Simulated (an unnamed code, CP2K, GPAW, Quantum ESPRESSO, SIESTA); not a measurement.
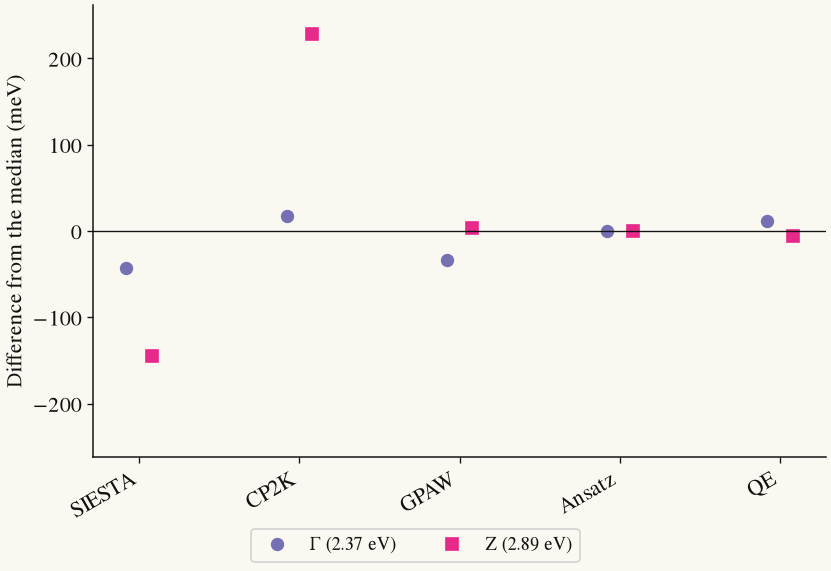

Direct gap at each named k point, for PbO, space group P4/nmm (No. 129), 4 atoms in the cell; a = 3.990 Å, c = 5.010 Å (tetragonal axes). Five programs ran PBEsol (no spin polarisation, no spin-orbit coupling) on the same cell and 7×7×6 k mesh. The plot shows each result less the median of the plane-wave runs, which the legend gives. The smallest gap over all k points computed is less than these values: 1.36 eV in the unnamed code, from the valence top at Γ to the conduction bottom at (0.429, 0.429, 0) in reduced coordinates.

Q: What spread should one expect between these programs?

A: The plane-wave programs (unnamed code, Quantum ESPRESSO and GPAW) agree within 45 meV at these points. SIESTA departs by up to −145 meV (at Z) and CP2K departs by up to +228 meV (at Z).

```csv
program,kind,valence electrons,Γ (eV),Z (eV)
SIESTA,local basis,40,2.322,2.741
CP2K,local basis,20,2.382,3.114
GPAW,plane waves,40,2.332,2.890
unnamed code,plane waves,40,2.365,2.886
Quantum ESPRESSO,plane waves,40,2.377,2.880
```

Settings. PseudoDojo 0.4 standard (PBEsol files), Fermi-Dirac smearing of 0.05 eV (SIESTA 5.4.2). POTENTIAL_UZH Pb GTH-PBE-q4, O GTH-PBE-q6; TZVP-MOLOPT-PBE-GTH basis, Fermi-Dirac smearing of 0.05 eV (CP2K). PAW data sets generated in the run's folder for this functional, 800 eV cutoff, Fermi-Dirac smearing of 0.05 eV (GPAW 26.7.0). Unnamed-code PAW, 420 eV cutoff, Fermi-Dirac smearing of 0.05 eV (unnamed code). GBRV 1.5 PBEsol, 612 eV cutoff, Fermi-Dirac smearing of 0.05 eV (Quantum ESPRESSO 7.5).

Spin-orbit coupling is left out, which matters for Pb. SIESTA and CP2K: the basis of atomic orbitals isn't converged, which shifts gaps and empty levels. The unnamed code: the PAW data sets were made with another functional. CP2K: the potentials were made for another functional.

Wall time of the runs with 4 atoms in the input: PBEsol single point in the unnamed code, 3.3 s on one thread. They ran on various Arm Neoverse and Intel Xeon processors. The hosts were shared, and the unnamed code was a development build.
